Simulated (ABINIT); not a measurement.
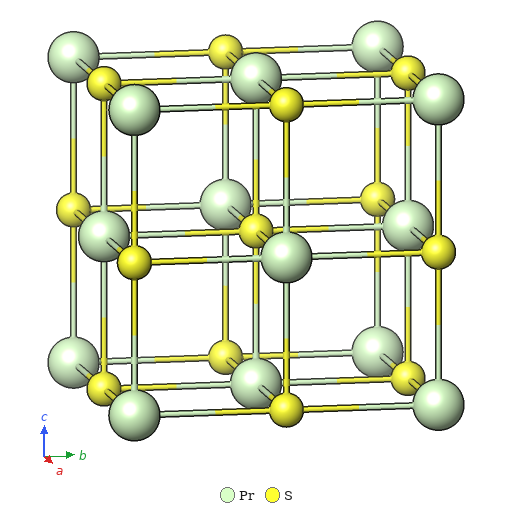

System: PrS, space group Fm-3m (No. 225). The picture shows the conventional cell.

Input of the run:
```
# Datasets: one volume each
ndtset 7
getwfk -1
scalecart1 3*0.9795861087
scalecart2 3*0.9864848297
scalecart3 3*0.9932883884
scalecart4 3*1.0000000000
scalecart5 3*1.0066227096
scalecart6 3*1.0131594038
scalecart7 3*1.0196128224

# Pseudopotentials
pp_dirpath "./"
pseudos "Pr.GGA_PBE-JTH.xml, S.GGA_PBE-JTH.xml"

# Structure
acell 4.0539845979 4.0539845979 4.0539845979 Angstrom
rprim
     0.0000000000     0.7071067812     0.7071067812
     0.7071067812     0.0000000000     0.7071067812
     0.7071067812     0.7071067812     0.0000000000
ntypat 2
znucl 59 16
natom 2
typat 1 2
xred
     0.0000000000     0.0000000000     0.0000000000
     0.5000000000     0.5000000000     0.5000000000

# Plane-wave basis
ecut 20.0
pawecutdg 40.0

# k points
kptopt 1
ngkpt 8 8 8
nshiftk 1
shiftk 0.0 0.0 0.0

# Exchange and correlation
ixc 11

# Bands and occupations
nband 17
occopt 3
tsmear 0.05 eV

# Spin
nsppol 2
spinat
     0.0000000000     0.0000000000     2.0000000000
     0.0000000000     0.0000000000     0.0000000000

# SCF cycle
nstep 100
tolvrs 1.0e-9

# Output
iomode 3
prtwf 1
prtden 0
prteig 0
prtebands 0
enunit 2
```

Run as:
```bash
abinit run.abi > log 2>&1
```

Calculation (ABINIT 10.8.3): plane-wave DFT, collinear spins; energies at scaled volumes of the given cell, shape and fractions fixed, counted from the fit's minimum, third-order Birch-Murnaghan fit. Level: PBE, collinear spin.

k mesh 8×8×8; occupations Fermi–Dirac; smearing width 0.05 eV; potentials JTH PAW PBE v2.0; wave cutoff 544.2 eV; program settings ecut fine grid 1088.46 eV.

What does the calculation give for the energy, pressure and cell moment against volume? The volume takes the values 22.14, 22.61, 23.08, 23.56, 24.03, 24.50, 24.97 Å³/atom.

A third-order Birch–Murnaghan fit gives V0 = 24.08 Å³/atom, B0 = 63.5 GPa and B′ = 3.9. The energy is 35.56 meV/atom at volume 22.14 Å³/atom and 6.08 meV/atom at 24.97 Å³/atom; the lowest computed point is at volume 24.03 Å³/atom (0.00 meV/atom), and no other minimum shows. The pressure falls from 6.23 GPa at volume 22.14 Å³/atom to −2.17 GPa at 24.97 Å³/atom, and changes sign near 24.07 Å³/atom. The cell moment rises from 2.34 μB at volume 22.14 Å³/atom to 2.55 μB at 24.97 Å³/atom.

| volume (Å³/atom) | energy (meV/atom) | pressure (GPa) | cell moment (μB) |
| --- | --- | --- | --- |
| 22.14 | 35.56 | 6.23 | 2.34 |
| 22.61 | 19.68 | 4.45 | 2.38 |
| 23.08 | 8.80 | 2.85 | 2.42 |
| 23.56 | 2.38 | 1.42 | 2.46 |
| 24.03 | 0.00 | 0.10 | 2.50 |
| 24.50 | 1.40 | −1.10 | 2.53 |
| 24.97 | 6.08 | −2.17 | 2.55 |

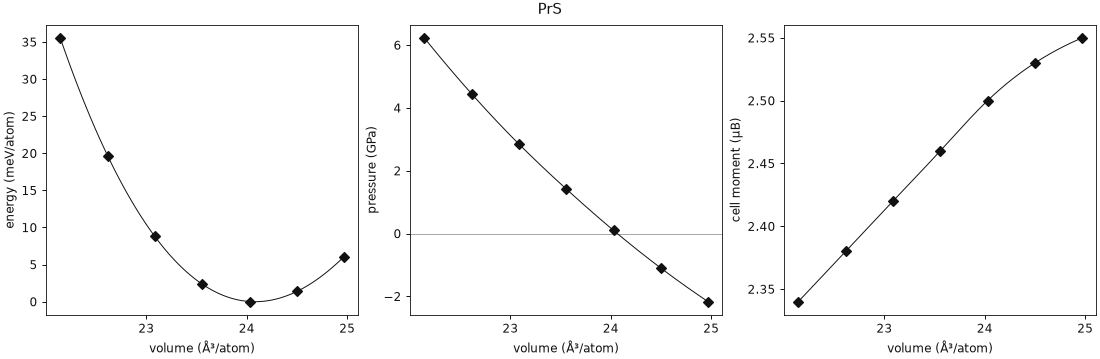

Keep in mind: may lie on a higher state; pressures at fixed basis lie under the slope of the energies.

The PBE equation of state behind this (2 atoms in its input) took 6.2 min of wall time on one thread of Arm Neoverse V2. The host was shared, so the time is rough.
